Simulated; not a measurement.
# Fermi surface of BiTe (space group Fm-3m, No. 225)

```cif
data_structure
_symmetry_space_group_name_H-M 'P 1'
_symmetry_Int_Tables_number 1
_cell_length_a 4.5750
_cell_length_b 4.5750
_cell_length_c 4.5750
_cell_angle_alpha 60.000
_cell_angle_beta 60.000
_cell_angle_gamma 60.000
_cell_volume 67.71
loop_
_atom_site_label
_atom_site_type_symbol
_atom_site_fract_x
_atom_site_fract_y
_atom_site_fract_z
_atom_site_occupancy
Bi1 Bi 0.00000 0.00000 0.00000 1
Te1 Te 0.50000 0.50000 0.50000 1
```

The calculation used DFT PBE, scalar-relativistic, plane waves, PAW; levels and slopes on a dense k mesh at the converged density. No spin polarisation. The levels come from a k mesh of 32×32×32 points. The geometry was not relaxed.

### 1. The sheets

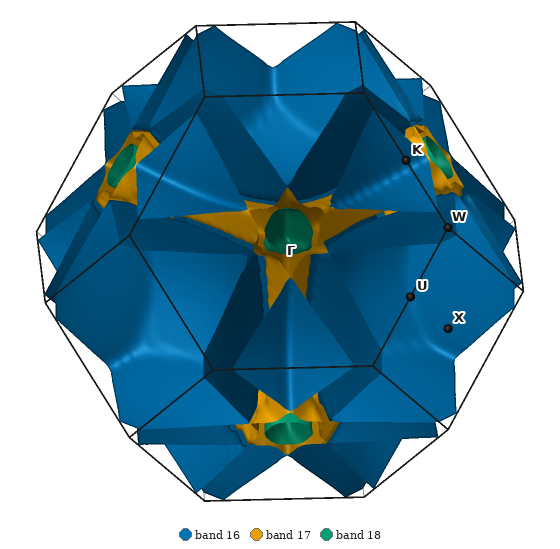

Fermi surface of this crystal. Each colour is one band. The brighter face of a sheet looks towards empty states.

Summarise the topology of this Fermi surface.

Answer. Three bands cross the Fermi level; this is a three-dimensional metal.

Band 16: three hole pockets centred at X (each 18 % of the zone) and one hole pocket centred at Γ (5.5 % of the zone).
Band 17: an open electron network that joins neighbouring zones in all directions (8.7 % of the zone).
Band 18: four electron pockets centred at L (each 0.25 % of the zone).
A pocket cut by a face of the zone is counted once with the part on the opposite face.

How large are the density of states and the plasma frequency?

Answer. The density of states at the Fermi level is 1.4 states/eV per primitive cell. The intraband plasma frequency is 9.0 eV in all directions.

### 2. Cuts and bands

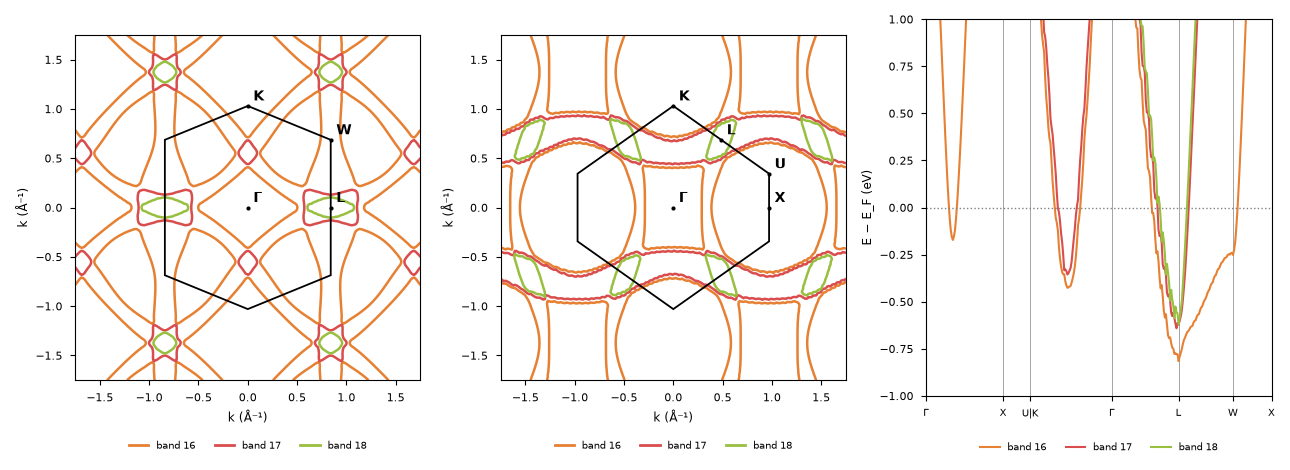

This crystal: cuts through the Fermi surface in the plane through Γ, L and W and the plane through Γ, X and L, and the bands that cross the Fermi level.

For each band, read its level at the labelled points (eV from the Fermi level).

Answer.
| band | Γ | X | L | W | K | U |
| --- | --- | --- | --- | --- | --- | --- |
| band 16 | above | above | −0.81 | −0.25 | above | above |
| band 17 | above | above | −0.62 | above | above | above |
| band 18 | above | above | −0.62 | above | above | above |

Negative values are filled states; "above" and "below" lie outside the plotted window.

### 3. Speeds

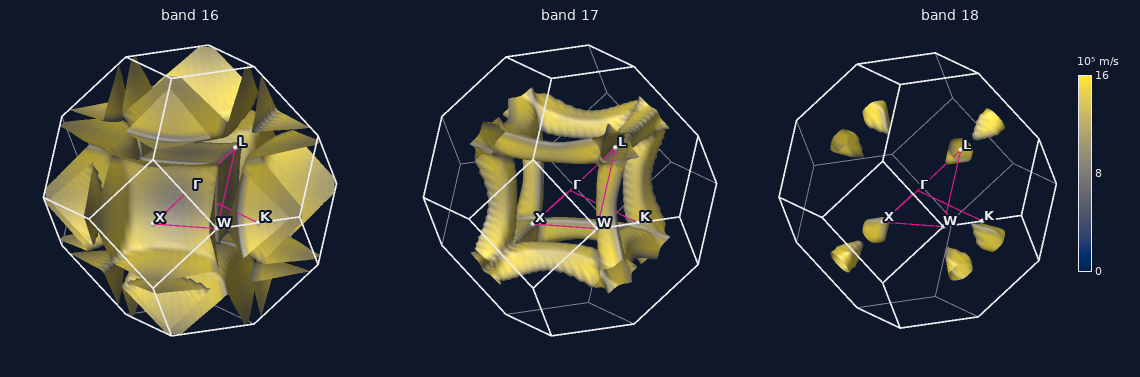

Fermi surface of this crystal, coloured by the Fermi speed.

How fast are the electrons on each sheet?

Answer. Band 16: 9.3 to 15 × 10⁵ m/s over most of the sheet, 12 × 10⁵ m/s on average over states. Band 17: 8.3 to 15 × 10⁵ m/s over most of the sheet, 12 × 10⁵ m/s on average over states. Band 18: 8.9 to 16 × 10⁵ m/s over most of the sheet, 13 × 10⁵ m/s on average over states.

Which of these bands adds most to the density of states at the Fermi level?

Answer. Band 16, with 0.95 of 1.4 states/eV per cell.

### 4. Quantum oscillations

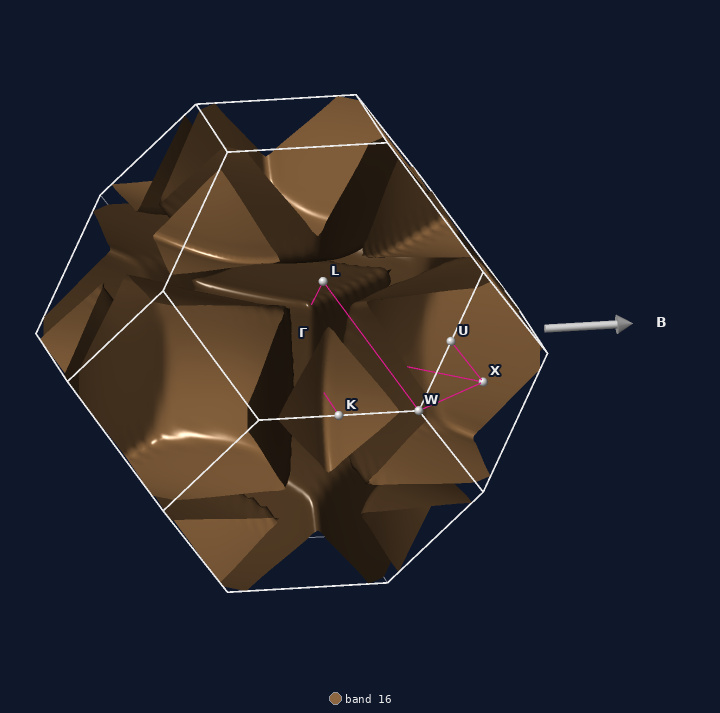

A band of this crystal with a closed pocket at the Fermi level (other bands may have more); the arrow B points along ⟨110⟩. One band is drawn. The brighter face of a sheet looks towards empty states. Conventional cell: a = 6.47 Å, b = 6.47 Å, c = 6.47 Å, α = 90.00°, β = 90.00°, γ = 90.00°.

Estimate the largest cross-section normal to ⟨110⟩, and the quantum-oscillation frequency for a field along ⟨110⟩, of the pocket of band 16 at Γ.

Answer. The hole pocket of band 16 at Γ: about 0.46 Å⁻², so F = ħA/2πe ≈ 4.8 kT; it holds 0.11 holes per cell.

Spin-orbit coupling is left out; with Bi and Te it can split, shift or remove sheets. Necks and pockets thinner than about two mesh steps aren't resolved, so separate pockets may in truth be joined.

The run (self-consistency and the dense mesh) took 60 s on 1 thread of Arm Neoverse V1, on a shared host, peak memory 0.83 GiB.
